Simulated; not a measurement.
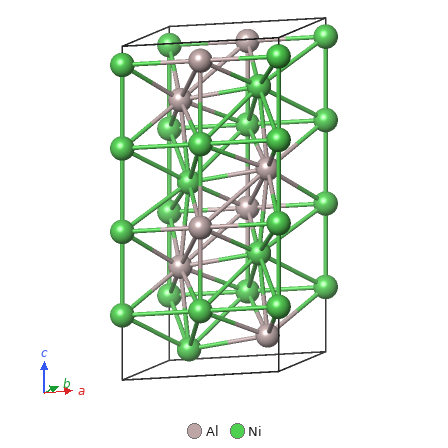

System: Al₃Ni₅, space group Cmmm (No. 65). The picture shows the cell.

The given structure:
```xyz
16
Lattice="-3.2933 -3.6919 0.0000 0.0000 0.0000 -3.7204 6.5867 -7.3839 0.0000" Properties=species:S:1:pos:R:3 pbc="T T T"
Al    4.5715   -8.8167    0.0000
Al    1.2781   -5.1248    0.0000
Al   -2.0152   -3.4980   -1.8602
Al    1.2781   -7.1900   -1.8602
Al    4.5715   -6.7515   -1.8602
Al    1.2781   -3.0596   -1.8602
Ni    4.5715   -5.1248   -3.7204
Ni    1.2781   -1.4328   -3.7204
Ni    2.9248   -6.9707    0.0000
Ni   -0.3685   -3.2788    0.0000
Ni    2.9248  -10.6627    0.0000
Ni   -0.3685   -6.9707    0.0000
Ni    3.0976   -8.8167   -1.8602
Ni   -0.1957   -5.1248   -1.8602
Ni   -0.5413   -1.4328   -1.8602
Ni    2.7520   -5.1248   -1.8602
```

Calculation: rigid opening of a crystal across a plane by lengthening cell vector c along the normal, one cut a cell, unrelaxed, by plane-wave density functional theory with PAW datasets, free energies less that of the undisturbed cell; scalar-relativistic. Level: PBEsol, no spin polarisation.

wave cutoff 420 eV; k mesh 8×10×4; occupations Gaussian; smearing width 0.15 eV; k shift (0, 0, 0) (mesh steps); start relaxed; height of the cut 0 (fraction of cell vector c).

What does the calculation give for the separation energy and traction against opening? The opening takes the values 0.0, 0.5, 1.0, 3.0 Å.

The separation energy rises from 0.0 mJ/m² at opening 0.0 Å to 4771.7 mJ/m² at 3.0 Å. The traction goes from 0.00 GPa at opening 0.0 Å to 3.03 GPa at 3.0 Å, not monotonically, with a high of 28.62 GPa at 0.5 Å.

```csv
opening (Å),separation energy (mJ/m²),traction (GPa)
0.0,0.0,0.00
0.5,958.7,28.62
1.0,2369.3,25.73
3.0,4771.7,3.03
```

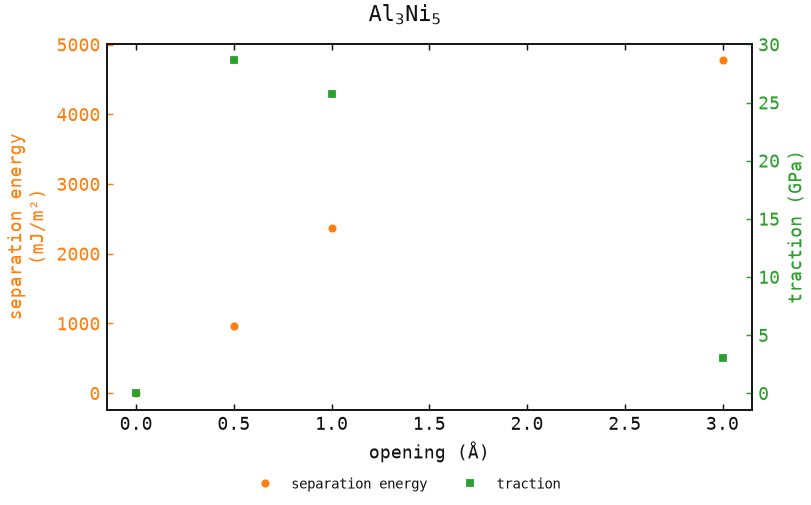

Keep in mind: no spin polarisation, a magnetic state may lie lower.

Time and hardware: 4 of the runs behind this (PBEsol single point; inputs of 16 atoms) took 77 s to 3 min of wall time each, on 2 threads of Intel Xeon Platinum 8259CL (Skylake/Cascade Lake). Launch command: `dft run input.yaml --threads 2 --pin off --max-ram 5120MiB --backend cpu --events-out ev --progress --plain --runs-dir out`. The hosts were shared, so the times are rough. The program was a development build.
